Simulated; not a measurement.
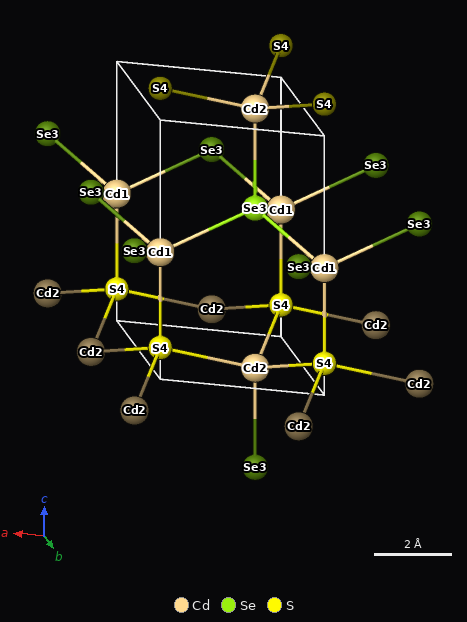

The structure (ball-and-stick view of the cell of the calculation, seen at an oblique angle; neighbours outside the cell are drawn fainter; atoms are numbered from 1 in the order of the input). Near neighbours in the crystal (not all of them lie inside the picture): Cd has 1 S at 2.67 Å and 3 Se at 2.75 Å; Cd has 3 S at 2.70 Å and 1 Se at 2.78 Å; Se has 4 Cd at 2.75 to 2.78 Å; S has 4 Cd at 2.67 to 2.70 Å.

## What a change does: single-point calculation on Cd$_{2}$SeS

System: Cd$_{2}$SeS (4 atoms in the cell).
Method of the first run: DFT LDA, scalar-relativistic, plane waves, PAW, no spin polarisation.

The structure derives from a Materials Project entry. Text and figures count atoms from 1; the logs count them from 0 in places.

**The input, the first run**
```yaml
crystal:
  lattice:
    - [4.4483281009, 0.0, 0.0]
    - [-2.2241640505, 3.8523651398, 0.0]
    - [0.0, 0.0, 7.2535690275]
  atoms:
    - { symbol: Cd, position: [0.0, 0.0, 0.490227] }
    - { symbol: Cd, position: [0.33333333, 0.66666667, 0.009644] }
    - { symbol: Se, position: [0.33333333, 0.66666667, 0.625746] }
    - { symbol: S, position: [0.0, 0.0, 0.122382] }
basis:
  ecutwfc: 420
kpoints:
  mp_grid: { grid: [9, 9, 6] }
hamiltonian:
  xc: lda
scf:
  occupations: { method: gaussian, width: 0.05 }
output:
  forces: true
  stress: true
  eigenvalues: true
```

Hardware: 1 thread of an Arm (aarch64) CPU, shared host.

**Output, shortened to warnings, some set-up lines, iterations and results (the first run)**
```
Basis set: ecut = 420 eV, 2431 PW (Γ)
Symmetry: 6 space group operations
k-points: 62 of 486 (time reversal used)
Initial density: superposition of atomic densities (neutral atoms: chi_scale 0, normalization atom), corrected by the library's trained network
[...]
SCF iter   1: F=—  HF=-22490.209333 eV  |F-HF|=—  |Δ(HF+E_count)|=         —  Δρ=7.61e-3  dr2=7.79e-2  ethr=1.77e-3  ⟨swp⟩=6.3  Hψ=9050  notcnv=0  defer=19
SCF iter   2: F=—  HF=-22490.188087 eV  |F-HF|=—  |Δ(HF+E_count)|=   2.12e-2  Δρ=3.02e-3  dr2=1.22e-2  ethr=1.26e-4  ⟨swp⟩=3.0  Hψ=4222  notcnv=0  defer=148
SCF iter   3: F=—  HF=-22490.184877 eV  |F-HF|=—  |Δ(HF+E_count)|=   3.21e-3  Δρ=9.42e-4  dr2=1.02e-3  ethr=1.97e-5  ⟨swp⟩=2.0  Hψ=2534  notcnv=0  defer=87
SCF iter   4: F=—  HF=-22490.184764 eV  |F-HF|=—  |Δ(HF+E_count)|=   1.12e-4  Δρ=2.32e-4  dr2=9.46e-5  ethr=1.65e-6  ⟨swp⟩=2.8  Hψ=3233  notcnv=0  defer=87
SCF iter   5: F=—  HF=-22490.184787 eV  |F-HF|=—  |Δ(HF+E_count)|=   2.30e-5  Δρ=8.52e-5  dr2=1.50e-5  ethr=1.53e-7  ⟨swp⟩=2.0  Hψ=3619  notcnv=0  defer=87
SCF iter   6: F=—  HF=-22490.184793 eV  |F-HF|=—  |Δ(HF+E_count)|=   5.94e-6  Δρ=2.92e-5  dr2=1.94e-6  ethr=2.42e-8  ⟨swp⟩=2.0  Hψ=3632  notcnv=0  defer=87
SCF iter   7: F=—  HF=-22490.184794 eV  |F-HF|=—  |Δ(HF+E_count)|=   9.71e-7  Δρ=1.20e-5  dr2=2.07e-7  ethr=3.14e-9  ⟨swp⟩=2.0  Hψ=3633  notcnv=0  defer=87
SCF iter   8: F=-22490.184794 eV  HF=-22490.184794 eV  |F-HF|=1.63e-8  |Δ(HF+E_count)|=   2.26e-8  Δρ=4.04e-6  dr2=2.52e-8  ethr=1.61e-10  ⟨swp⟩=7.5  Hψ=8990  notcnv=0
SCF 1 converged in 8 iterations: F = -22490.184794 eV  dr2 = 2.52e-8
SCF converged after 8 iterations
Free energy (F): -22490.184794 eV
Harris-Foulkes:  -22490.184794 eV  (|F-HF|=1.63e-8)
Internal energy: -22490.184790 eV  (E = F + TS)
E sigma→0 (E₀):  -22490.184792 eV
Entropy (-TS):   -0.000004 eV (-0.001 meV/atom)
Fermi energy:    5.008282 eV
--- Per-component energies (eV) ---
  E_band       = -1526.760437
  E_kinetic    = 1229.006442
  E_local      = -11211.111428  (includes V_loc(G=0)·N_el)
  E_nonlocal   = -477.074883
  E_hartree    = 5216.307154
  E_xc         = -545.976788
  E_vxc        = -622.642458  (∫ρ·V_xc dr)
  E_paw        = -10292.025413  (= ΣΔE_a)
  E_vpaw       = -877.560442  (= ΣTr[D̂ρ^β])
  E_aug_tail   = -0.000586  (compensation charges beyond the density's cutoff)
  E_ewald      = -6413.212984
  E_core_change = 3.903697  (= ΣΔE_core)
  E_smearing   = -0.000004  (= −TS)
  E_closure    = 0.000000  (closes the sum)
  Σ components = -22490.184794   (vs F -22490.184794, Δ=0.00e0)
--- Forces (eV/Å), atoms counted from 1 ---
  atom   1  Cd    -0.00000000    -0.00000000     0.01301991
  atom   2  Cd     0.00000000     0.00000000    -0.00416724
  atom   3  Se     0.00000000     0.00000000    -0.08345678
  atom   4  S     -0.00000000     0.00000000     0.07458330
  max |Σ_I F_I| component: 2.08e-5 eV/Å
--- Stress (GPa, compression-positive) ---
       -7.836337       0.000000      -0.000000
        0.000000      -7.836337       0.000000
       -0.000000       0.000000      -7.836645
  P = ⅓ Tr σ = -7.8364 GPa (-78.364 kbar)
```

For the second run the input was changed thus:
```diff
-    - [4.4483281009, 0.0, 0.0]
-    - [-2.2241640505, 3.8523651398, 0.0]
-    - [0.0, 0.0, 7.2535690275]
+    - [4.2976524075, 0.0, 0.0]
+    - [-2.1488262038, 3.7218761616, 0.0]
+    - [0.0, 0.0, 7.0078730001]
-    - { symbol: Cd, position: [0.33333333, 0.66666667, 0.009644] }
+    - { symbol: Cd, position: [0.33333333, 0.66666667, 0.0160653492] }
-  xc: lda
+  xc: pbesol
```

Predict how the results change.

The total energies belong to different methods, so their difference says nothing on which is more stable or more accurate. The gap on the mesh goes from 0.19 to 0.52 eV. The pressure goes from −7.84 to −2.95 GPa. The largest force goes from 0.083 to 0.168 eV/Å. The volume per atom goes from 31.08 to 28.02 Å³. The functional changes from LDA to PBEsol. The number of SCF iterations is the same. The plane waves at Γ go from 2431 to 2189.

**Output, shortened to warnings, some set-up lines, iterations and results (the second run)**
```
Basis set: ecut = 420 eV, 2189 PW (Γ), exchange–correlation on 60×60×96 points (8 copies of the dense FFT grid, shifted against one another)
Symmetry: 6 space group operations
k-points: 62 of 486 (time reversal used)
Initial density: superposition of atomic densities (neutral atoms: chi_scale 0, normalization atom), corrected by the library's trained network
[...]
SCF iter   1: F=—  HF=-22679.546178 eV  |F-HF|=—  |Δ(HF+E_count)|=         —  Δρ=4.76e-3  dr2=3.43e-2  ethr=1.77e-3  ⟨swp⟩=6.5  Hψ=9083  notcnv=0  defer=12
SCF iter   2: F=—  HF=-22679.537371 eV  |F-HF|=—  |Δ(HF+E_count)|=   8.81e-3  Δρ=1.77e-3  dr2=5.64e-3  ethr=5.53e-5  ⟨swp⟩=3.0  Hψ=4501  notcnv=0  defer=103
SCF iter   3: F=—  HF=-22679.536131 eV  |F-HF|=—  |Δ(HF+E_count)|=   1.24e-3  Δρ=4.98e-4  dr2=3.89e-4  ethr=9.10e-6  ⟨swp⟩=2.0  Hψ=3174  notcnv=0  defer=46
SCF iter   4: F=—  HF=-22679.536229 eV  |F-HF|=—  |Δ(HF+E_count)|=   9.82e-5  Δρ=1.97e-4  dr2=6.61e-5  ethr=6.28e-7  ⟨swp⟩=2.0  Hψ=3156  notcnv=0  defer=46
SCF iter   5: F=—  HF=-22679.536303 eV  |F-HF|=—  |Δ(HF+E_count)|=   7.45e-5  Δρ=6.68e-5  dr2=9.08e-6  ethr=1.07e-7  ⟨swp⟩=2.0  Hψ=3643  notcnv=0  defer=46
SCF iter   6: F=—  HF=-22679.536318 eV  |F-HF|=—  |Δ(HF+E_count)|=   1.45e-5  Δρ=2.92e-5  dr2=1.21e-6  ethr=1.46e-8  ⟨swp⟩=2.0  Hψ=3643  notcnv=0  defer=46
SCF iter   7: F=—  HF=-22679.536320 eV  |F-HF|=—  |Δ(HF+E_count)|=   1.63e-6  Δρ=1.22e-5  dr2=1.74e-7  ethr=1.96e-9  ⟨swp⟩=2.0  Hψ=3829  notcnv=0  defer=46
SCF iter   8: F=-22679.536320 eV  HF=-22679.536320 eV  |F-HF|=3.82e-8  |Δ(HF+E_count)|=   3.28e-7  Δρ=3.03e-6  dr2=1.44e-8  ethr=1.61e-10  ⟨swp⟩=7.3  Hψ=9460  notcnv=0
SCF 1 converged in 8 iterations: F = -22679.536320 eV  dr2 = 1.44e-8
SCF converged after 8 iterations
Free energy (F): -22679.536320 eV
Harris-Foulkes:  -22679.536320 eV  (|F-HF|=3.82e-8)
Internal energy: -22679.536320 eV  (E = F + TS)
E sigma→0 (E₀):  -22679.536320 eV
Fermi energy:    6.685730 eV
--- Per-component energies (eV) ---
  E_band       = -1444.166804
  E_kinetic    = 1232.026705
  E_local      = -10798.913978  (includes V_loc(G=0)·N_el)
  E_nonlocal   = -490.337743
  E_hartree    = 5052.736728
  E_xc         = -548.201266
  E_vxc        = -624.659830  (∫ρ·V_xc dr)
  E_paw        = -10480.556307  (= ΣΔE_a)
  E_vpaw       = -867.758627  (= ΣTr[D̂ρ^β])
  E_aug_tail   = -0.000597  (compensation charges beyond the density's cutoff)
  E_ewald      = -6648.044182
  E_core_change = 1.754319  (= ΣΔE_core)
  E_smearing   = -0.000000  (= −TS)
  E_closure    = 0.000000  (closes the sum)
  Σ components = -22679.536320   (vs F -22679.536320, Δ=0.00e0)
--- Forces (eV/Å), atoms counted from 1 ---
  atom   1  Cd    -0.00000000    -0.00000000     0.02998851
  atom   2  Cd     0.00000000     0.00000000    -0.16787620
  atom   3  Se     0.00000000     0.00000000     0.09339430
  atom   4  S     -0.00000000    -0.00000000     0.04446848
  max |Σ_I F_I| component: 2.49e-5 eV/Å
--- Stress (GPa, compression-positive) ---
       -2.821460       0.000000      -0.000000
        0.000000      -2.821460      -0.000000
       -0.000000      -0.000000      -3.208526
  P = ⅓ Tr σ = -2.9505 GPa (-29.505 kbar)
```

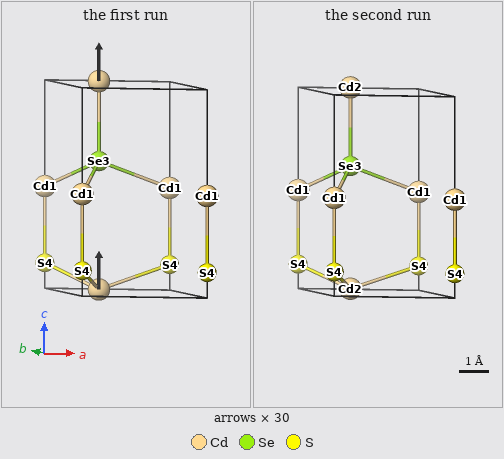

The two input geometries at one scale (ball-and-stick view of the cell of the calculation, seen at an oblique angle). The black arrows on the first give the shifts of the atoms relative to the cell, magnified 30 times. The largest move relative to the cell is that of Cd2, 0.045 Å. Se and S stay in place. Cell: a = b 4.448 → 4.298 Å (−3.4 %), c 7.254 → 7.008 Å (−3.4 %). Volume −9.8 %. Among the contacts that change: Cd2–S4 2.695 → 2.591 Å, Cd1–Se3 2.750 → 2.657 Å, Cd1–S4 2.668 → 2.578 Å, Cd2–Se3 2.785 → 2.735 Å.

**The two runs side by side**

| quantity | the first run | the second run |
| --- | --- | --- |
| outcome | converged | converged |
| free energy per atom (eV) | −5622.5462 | −5669.8841 |
| gap on the mesh (eV) | 0.19 | 0.52 |
| pressure (GPa) | −7.84 | −2.95 |
| volume per atom (Å³) | 31.08 | 28.02 |
| largest force (eV/Å) | 0.083 | 0.168 |
| SCF iterations | 8 | 8 |
| irreducible k-points | 62 | 62 |
| plane waves at Γ | 2431 | 2189 |
| wall time (shared host) | 23 s | 21 s |

For the first run: The cell is under a tension of 7.8 GPa at this level, so it is not at its volume of zero pressure.
